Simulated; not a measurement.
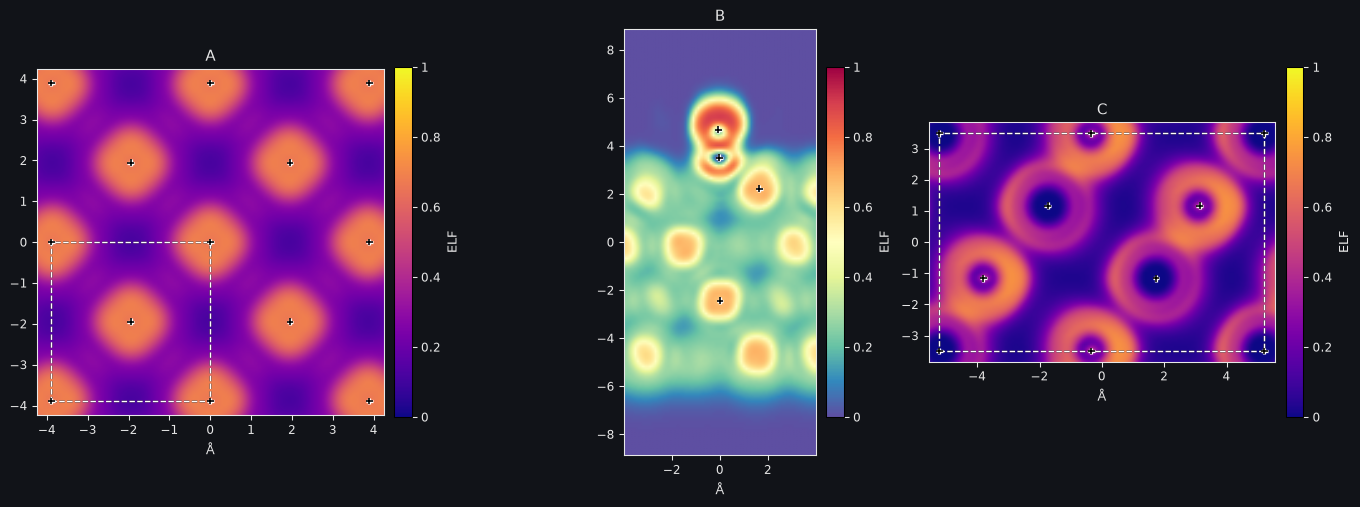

The electron localisation function of 3 systems, each on a plane through atoms (crosses mark nuclei in the plane).

Theory: DFT LDA, scalar-relativistic, plane waves, PAW.

System 1: SbAs, the (110) plane of the conventional cell. Space group R3m; a cell that goes back to a database of computed crystals (as listed there, or changed since), not necessarily the ambient phase.

```
Sb As
1.0
    -2.01628    3.49230    0.00000
     4.03256    0.00000    0.00000
     0.00000    0.00000  -10.42362
Sb As
3 3
Cartesian
  0.0000 0.0000 -7.9847
  2.0163 1.1641 -4.5102
  0.0000 2.3282 -1.0356
  2.0163 1.1641 -9.3880
  0.0000 2.3282 -5.9134
  0.0000 0.0000 -2.4389
```

System 2: Pt₈CO (slab), the (110) plane of the calculation cell, a cut from vacuum to vacuum. 

```
Pt C O
1.0
     5.50638    0.00000    0.00000
    -1.37660    2.38433    0.00000
     0.00000    0.00000   26.89392
Pt C O
8 1 1
Direct
  0.33333 0.33333 0.31606
  0.83333 0.33333 0.31606
  0.66667 0.66667 0.39964
  0.16667 0.66667 0.39964
  0.00975 0.00975 0.48245
  0.50793 0.00793 0.48461
  0.35888 0.35888 0.57276
  0.85125 0.35125 0.56767
  0.15785 0.65785 0.62073
  0.14729 0.64729 0.66419
```

System 3: Pt, the (010) plane of the conventional cell. Space group Fm-3m.

```yaml
crystal:
  lattice:
    - [3.89360, 0.00000, 0.00000]
    - [0.00000, 3.89360, 0.00000]
    - [0.00000, 0.00000, 3.89360]
  atoms:
    - { symbol: Pt, position: [0.00000, 0.00000, 0.00000] }
    - { symbol: Pt, position: [0.50000, 0.50000, 0.00000] }
    - { symbol: Pt, position: [0.50000, 0.00000, 0.50000] }
    - { symbol: Pt, position: [0.00000, 0.50000, 0.50000] }
```

Match each panel to its system.

Answer. Panel A is system 3, Pt: the plane holds Pt. Pt–Pt (2.75 Å): the ELF is about 0.30 at the midpoint; no shared electron pair shows on this line. Panel B is system 2, Pt₈CO: the plane holds Pt, C and O. C–O (1.17 Å): the ELF peaks at about 0.85 between the atoms. Panel C is system 1, SbAs: the plane holds Sb and As. Sb–As (2.72 Å): the ELF peaks at about 0.70 between the atoms.

Wall-clock times: LDA cell relaxation (2 runs), 12 to 70 s each on 1 to 2 threads; LDA relaxation (10 atoms), 5 min on 2 threads. They ran on Arm Neoverse V1 or Arm Neoverse V2. Launch command of the longest: `dft run input.yaml --threads 2 --pin off --max-ram 5120MiB --backend cpu --events-out ev --progress --plain --runs-dir out`. This isn't a like-for-like benchmark. The hosts were shared, so the times are rough. The program was a development build.
